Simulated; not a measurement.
Single-point calculation of Ge₂H (part 2 of 2)

The same run, continued: Ge₂H (slab, 36 atoms in the cell); DFT PBE+D3(BJ), scalar-relativistic, plane waves, PAW, no spin polarisation; cutoff 420 eV, 3×3×1 k-mesh, Gaussian smearing of 0.1 eV. The structure derives from an entry of the Crystallography Open Database. It belongs to a series of runs on one base structure; here: the slab at its places in the relaxed adsorbed structure.

Output, continued:
```
  k-point 1: bands = ["-25.4731", "-25.4697", "-25.4475", "-25.4461", "-25.4422", "-25.4398", "-25.4067", "-25.4011", "-25.3923", "-25.3806", "-25.3634", "-25.3536", "-25.3408", "-25.3370", "-25.3235", "-25.3199", "-25.3161", "-25.3147", "-25.3139", "-25.3112", "-25.3009", "-25.3004", "-25.2975", "-25.2965", "-25.2892", "-25.2864", "-25.2857", "-25.2842", "-25.2810", "-25.2782", "-25.2757", "-25.2716", "-25.2602", "-25.2533", "-25.2488", "-25.2426", "-25.2376", "-25.2371", "-25.2330", "-25.2321",
      "-25.2233", "-25.2170", "-25.2142", "-25.2087", "-25.2037", "-25.2006", "-25.1998", "-25.1981", "-25.1965", "-25.1928", "-25.1843", "-25.1758", "-25.1744", "-25.1728", "-25.1725", "-25.1689", "-25.1574", "-25.1550", "-25.1545", "-25.1535", "-25.1529", "-25.1513", "-25.1466", "-25.1432", "-25.1340", "-25.1327", "-25.1286", "-25.1269", "-25.1244", "-25.1216", "-25.1193", "-25.1188", "-25.1176", "-25.1156", "-25.1094", "-25.1077", "-25.1069", "-25.1062", "-25.0974", "-25.0950",
      "-25.0919", "-25.0907", "-25.0775", "-25.0742", "-25.0612", "-25.0528", "-25.0491", "-25.0406", "-25.0319", "-25.0270", "-25.0264", "-25.0209", "-25.0044", "-25.0026", "-24.9987", "-24.9967", "-24.9952", "-24.9906", "-24.9900", "-24.9816", "-24.9789", "-24.9688", "-24.9680", "-24.9652", "-24.9590", "-24.9508", "-24.9500", "-24.9482", "-24.9477", "-24.9453", "-24.9426", "-24.9377", "-24.9299", "-24.9251", "-24.9234", "-24.9188", "-24.9125", "-24.9098", "-24.9065", "-24.9037",
      "-12.7268", "-12.0927", "-11.9839", "-11.4337", "-11.0467", "-10.9985", "-10.7382", "-10.6666", "-10.4461", "-10.4115", "-10.3059", "-10.0169", "-9.9594", "-9.3598", "-8.4293", "-8.2690", "-7.9567", "-7.9490", "-7.7206", "-7.6679", "-7.3627", "-7.2731", "-6.5384", "-6.4314", "-6.3636", "-5.3487", "-5.0889", "-4.7664", "-4.6961", "-4.2992", "-4.2251", "-3.9828", "-3.9376", "-3.8686", "-3.6814", "-3.6581", "-3.5148", "-3.4073", "-3.2073", "-3.1986",
      "-3.1641", "-3.1064", "-3.0840", "-2.9003", "-2.7555", "-2.6940", "-2.6504", "-2.4210", "-2.3587", "-2.3239", "-2.2689", "-1.8113", "-1.5826", "-1.4581", "0.0925", "0.5478", "0.5990", "0.7684", "1.0923", "1.2900", "1.4074", "1.4655", "1.5285", "1.5925", "1.6206", "1.8756", "1.9357", "2.0987", "2.1720", "2.5583", "2.6216", "2.6662", "2.7251", "2.7589", "2.8841", "3.0543", "3.2221", "3.2756", "3.3112", "3.3788",
      "3.4089", "3.4364", "3.6341", "3.7208", "3.7585", "3.8676", "3.8769", "4.0311", "4.0741", "4.1269"]
  k-point 2: bands = ["-25.4710", "-25.4627", "-25.4515", "-25.4472", "-25.4445", "-25.4395", "-25.4102", "-25.4032", "-25.3977", "-25.3803", "-25.3711", "-25.3548", "-25.3318", "-25.3297", "-25.3253", "-25.3222", "-25.3210", "-25.3173", "-25.3137", "-25.3104", "-25.3038", "-25.3001", "-25.2936", "-25.2910", "-25.2857", "-25.2796", "-25.2787", "-25.2763", "-25.2741", "-25.2732", "-25.2721", "-25.2646", "-25.2634", "-25.2547", "-25.2519", "-25.2460", "-25.2360", "-25.2349", "-25.2337", "-25.2274",
      "-25.2258", "-25.2177", "-25.2137", "-25.2135", "-25.2120", "-25.2107", "-25.1987", "-25.1985", "-25.1959", "-25.1927", "-25.1864", "-25.1845", "-25.1822", "-25.1762", "-25.1757", "-25.1731", "-25.1641", "-25.1598", "-25.1578", "-25.1574", "-25.1489", "-25.1469", "-25.1435", "-25.1372", "-25.1355", "-25.1333", "-25.1329", "-25.1310", "-25.1304", "-25.1284", "-25.1238", "-25.1211", "-25.1196", "-25.1148", "-25.1125", "-25.1099", "-25.1010", "-25.0969", "-25.0958", "-25.0800",
      "-25.0792", "-25.0751", "-25.0749", "-25.0735", "-25.0670", "-25.0644", "-25.0482", "-25.0425", "-25.0390", "-25.0320", "-25.0203", "-25.0106", "-25.0046", "-25.0037", "-25.0000", "-24.9953", "-24.9930", "-24.9898", "-24.9865", "-24.9847", "-24.9705", "-24.9675", "-24.9616", "-24.9598", "-24.9568", "-24.9543", "-24.9505", "-24.9472", "-24.9470", "-24.9467", "-24.9429", "-24.9366", "-24.9303", "-24.9274", "-24.9239", "-24.9217", "-24.9148", "-24.9117", "-24.9111", "-24.9085",
      "-12.7731", "-12.1657", "-11.8835", "-11.3461", "-11.0143", "-10.9834", "-10.8205", "-10.5196", "-10.4923", "-10.3321", "-10.2859", "-10.2663", "-9.8965", "-8.9419", "-8.8598", "-8.2947", "-8.2035", "-8.1743", "-7.7076", "-7.6736", "-7.6136", "-7.2261", "-6.6004", "-5.7190", "-5.5217", "-5.3542", "-5.1447", "-5.0793", "-4.7986", "-4.4957", "-4.4865", "-4.0992", "-3.8633", "-3.8549", "-3.8313", "-3.7722", "-3.5594", "-3.4517", "-3.2182", "-3.2142",
      "-3.1867", "-3.1318", "-2.8917", "-2.8425", "-2.7604", "-2.7460", "-2.5519", "-2.4113", "-2.2769", "-2.0191", "-1.8670", "-1.8137", "-1.3997", "-1.1393", "-0.0103", "0.4271", "0.6456", "0.7100", "0.8317", "0.8419", "0.8988", "1.1615", "1.3059", "1.3618", "1.6918", "1.7749", "1.9510", "2.0038", "2.0498", "2.2165", "2.5741", "2.6572", "2.7141", "2.8083", "2.9374", "2.9488", "3.1781", "3.3036", "3.3572", "3.3976",
      "3.4561", "3.5592", "3.6160", "3.7605", "3.8957", "3.9424", "3.9563", "3.9623", "4.1122", "4.1479"]
  k-point 4: bands = ["-25.4730", "-25.4696", "-25.4477", "-25.4465", "-25.4433", "-25.4408", "-25.4080", "-25.4020", "-25.3923", "-25.3809", "-25.3665", "-25.3589", "-25.3325", "-25.3313", "-25.3270", "-25.3210", "-25.3201", "-25.3174", "-25.3168", "-25.3138", "-25.3036", "-25.3025", "-25.3009", "-25.2967", "-25.2904", "-25.2854", "-25.2834", "-25.2786", "-25.2735", "-25.2710", "-25.2704", "-25.2622", "-25.2582", "-25.2527", "-25.2475", "-25.2447", "-25.2368", "-25.2339", "-25.2311", "-25.2284",
      "-25.2214", "-25.2195", "-25.2169", "-25.2094", "-25.2030", "-25.2004", "-25.1998", "-25.1976", "-25.1923", "-25.1879", "-25.1827", "-25.1805", "-25.1782", "-25.1723", "-25.1715", "-25.1685", "-25.1564", "-25.1556", "-25.1550", "-25.1537", "-25.1511", "-25.1475", "-25.1472", "-25.1433", "-25.1429", "-25.1359", "-25.1344", "-25.1293", "-25.1275", "-25.1268", "-25.1261", "-25.1233", "-25.1195", "-25.1185", "-25.1150", "-25.1104", "-25.1084", "-25.1054", "-25.0994", "-25.0971",
      "-25.0830", "-25.0806", "-25.0788", "-25.0748", "-25.0591", "-25.0526", "-25.0481", "-25.0398", "-25.0329", "-25.0279", "-25.0244", "-25.0198", "-25.0047", "-25.0019", "-24.9989", "-24.9981", "-24.9958", "-24.9917", "-24.9863", "-24.9815", "-24.9764", "-24.9697", "-24.9676", "-24.9646", "-24.9581", "-24.9502", "-24.9496", "-24.9487", "-24.9470", "-24.9455", "-24.9423", "-24.9376", "-24.9288", "-24.9261", "-24.9228", "-24.9196", "-24.9125", "-24.9100", "-24.9064", "-24.9039",
      "-12.5506", "-11.9527", "-11.9066", "-11.6739", "-11.3544", "-11.1444", "-11.0841", "-10.6398", "-10.6104", "-10.2869", "-10.2474", "-9.8936", "-9.6079", "-9.0908", "-8.9243", "-8.4306", "-8.1055", "-7.7670", "-7.6962", "-7.3036", "-7.1801", "-6.6379", "-6.5895", "-5.7036", "-5.6109", "-5.5328", "-5.1313", "-4.8998", "-4.8218", "-4.5931", "-4.4029", "-4.3153", "-4.1389", "-4.0010", "-3.9259", "-3.7923", "-3.7253", "-3.6813", "-3.5433", "-3.3617",
      "-3.2452", "-3.1720", "-3.0602", "-3.0452", "-2.8451", "-2.7954", "-2.6849", "-2.5953", "-2.4825", "-2.3720", "-2.3001", "-2.2825", "-2.0233", "-1.7098", "0.7042", "0.8098", "0.9947", "1.3374", "1.4179", "1.6240", "1.6731", "1.7998", "1.8792", "1.9664", "2.0358", "2.1429", "2.1788", "2.2558", "2.4350", "2.4915", "2.5471", "2.5687", "2.8939", "2.9471", "2.9557", "3.1845", "3.2094", "3.2385", "3.3205", "3.3654",
      "3.4809", "3.6199", "3.7027", "3.8453", "3.8686", "3.9279", "3.9820", "4.1670", "4.2459", "4.2770"]
```

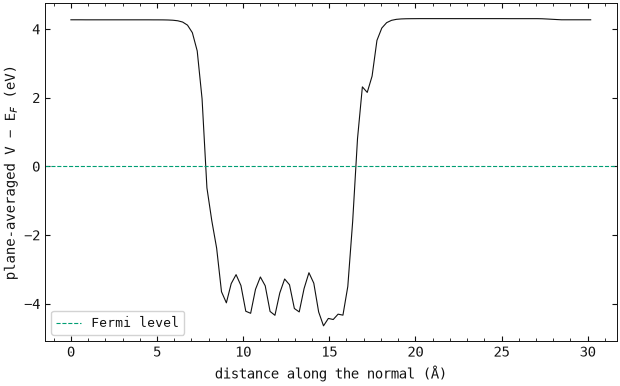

Plane average of the electrostatic potential energy of an electron across the cell, from the Fermi level. The vacuum level lies 4.30 eV above the Fermi level on the upper side and 4.27 eV on the lower.

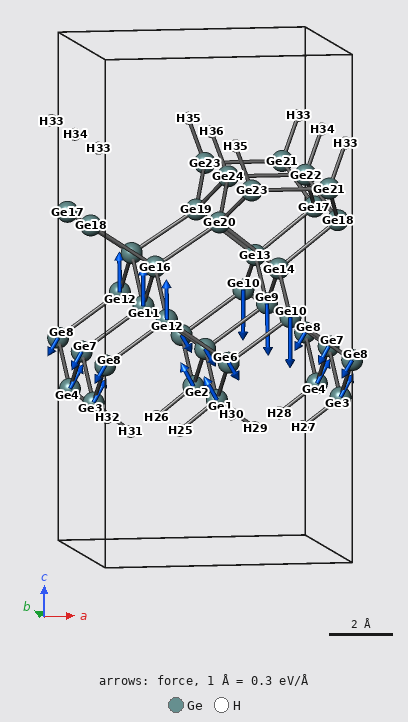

Forces on the atoms as blue arrows (ball-and-stick view of the cell of the calculation, with the vacuum cut short, seen slightly off an axis; atoms are numbered from 1 in the order of the input); the smallest are left out. The largest act on Ge9 (0.51 eV/Å); Ge10 (0.50 eV/Å); Ge11, Ge12 (0.39 eV/Å); Ge1, Ge2, Ge4 (0.27 eV/Å), among others. The geometry is not a stationary point of this energy.

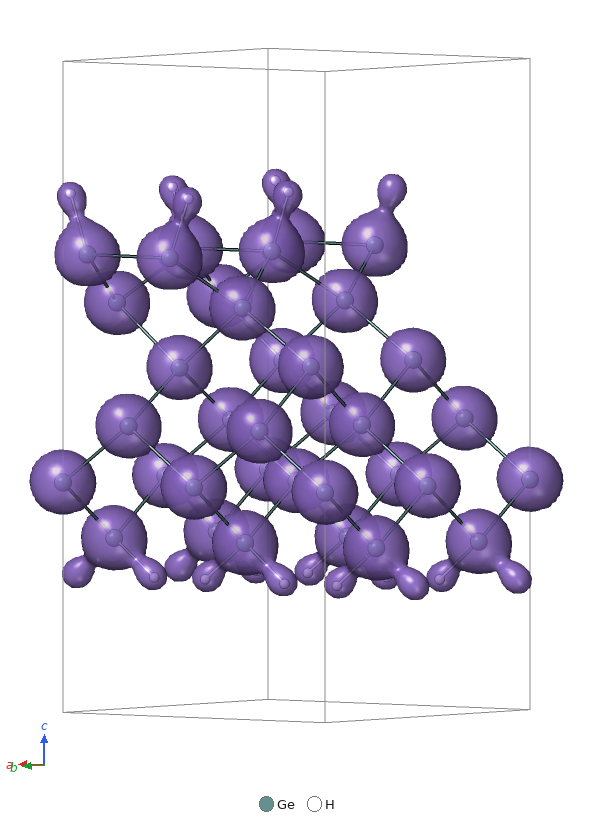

Isosurface of the valence pseudo-density at 0.8 e/Å³ (purple), seen at an oblique angle. Sticks mark near contacts. At this value the density breaks into separate islands; it holds about 70 % of the electrons treated as valence (semicore included). It is pinched off along the Ge–Ge (2.42 Å), Ge–Ge (2.46 Å) and Ge–Ge (2.50 Å) contacts. On the grid the lowest density along these lines, outside the cores, is 0.91 e/Å³ (Ge–H, 1.54 Å), 0.53 e/Å³ (Ge–Ge, 2.42 Å), 0.5 e/Å³ (Ge–Ge, 2.46 Å) and 0.47 e/Å³ (Ge–Ge, 2.50 Å). The fields are those of the smooth PAW valence density.

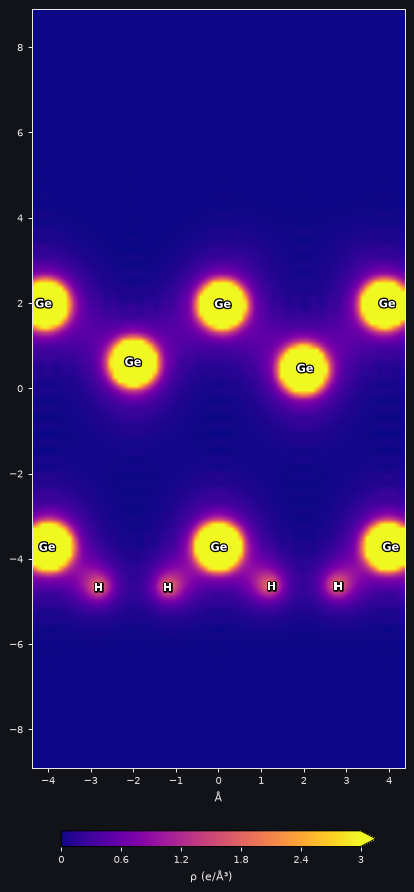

Valence charge density (pseudo) on the (010) plane of the calculation cell, a cut from vacuum to vacuum. The section cuts through Ge and H sites. Ge–H (1.54 Å): ρ at the midpoint is about 1.1 e/Å³, with its minimum of 0.91 e/Å³ about 0.9 Å from Ge. Ge–Ge (2.45 Å): ρ at the midpoint is about 0.51 e/Å³. Ge–Ge (2.50 Å): the density is about 0.47 e/Å³ at the midpoint. The density dies away to nearly zero in the vacuum.

Results in brief:

- outcome: converged
- electrons treated: 348
- free energy: −103271.5631 eV
- vacuum level above the Fermi level, top face: 4.30 eV
- vacuum level above the Fermi level, bottom face: 4.27 eV
- Fermi energy: −0.676 eV
- gap on the k-point mesh: 0.92 eV
- vacuum level above the Fermi level (upper face): 4.30 eV
- largest force (length of the vector): 0.509 eV/Å
- hardware: 8 threads of Arm Neoverse V2, 24 GiB of memory available, shared host
- wall time: 42 s (CPU time 5.5 min)
- peak memory: 7.8 GiB
